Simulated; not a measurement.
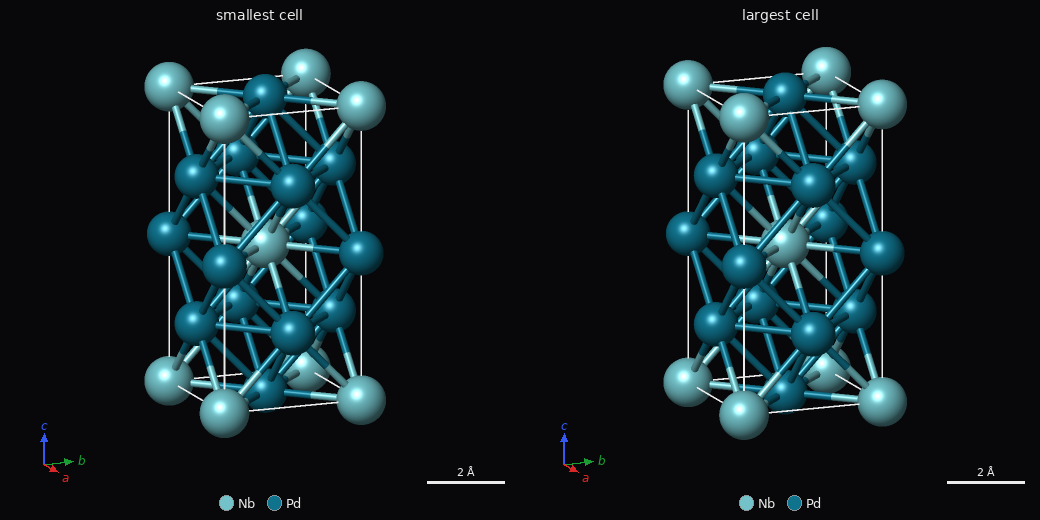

NbPd₃, space group I4/mmm (No. 139), relaxed (cell and atoms, zero pressure) with four choices of dispersion term on top of PBEsol; the smallest and the largest of the relaxed conventional cells are drawn to one scale (sticks follow a distance rule). The start was a structure as deposited in the Crystallography Open Database.

Alike in all runs: unnamed code; functional PBEsol; potentials built-in PAW; cutoff 420 eV; k mesh 10 × 10 × 10 on the run's cell of 4 atoms; occupations fermi-dirac, width 0.05 eV; no spin polarisation; no spin-orbit coupling. All runs are metallic.

| level | volume (Å³/atom) | a (Å) | c (Å) |
| --- | --- | --- | --- |
| D3(BJ) | 14.50 | 3.837 | 7.877 |
| none | ? | ? | ? |
| D4 | 14.80 | 3.863 | 7.931 |
| D3(BJ)-ATM | 14.62 | 3.848 | 7.899 |

**Fill in the row of none.**

Volume 14.97 Å³/atom; a 3.878 Å; c 7.964 Å. That is the largest volume of all.

**Order the levels by the relaxed volume, smallest first.**

D3(BJ) (14.50 Å³/atom), D3(BJ)-ATM (14.62 Å³/atom), D4 (14.80 Å³/atom), none (14.97 Å³/atom). Rows within a few tenths of a per cent can't be told apart.

Caveat: the plane-wave basis is chosen anew once the cell has moved, so the energies of steps on either side of that aren't comparable; pairwise dispersion terms can overbind metals strongly.

Run times: 4 timed runs behind this (inputs of 4 atoms) needed 8 to 11 s of wall time each, on 2 threads of AMD EPYC 9R45 (Zen 5). Of these: PBEsol cell relaxation, 8 s; PBEsol+D3(BJ) cell relaxation, 9.7 s; PBEsol+D4 cell relaxation, 11 s. This isn't a like-for-like benchmark. The hosts were shared, and the program was a development build.
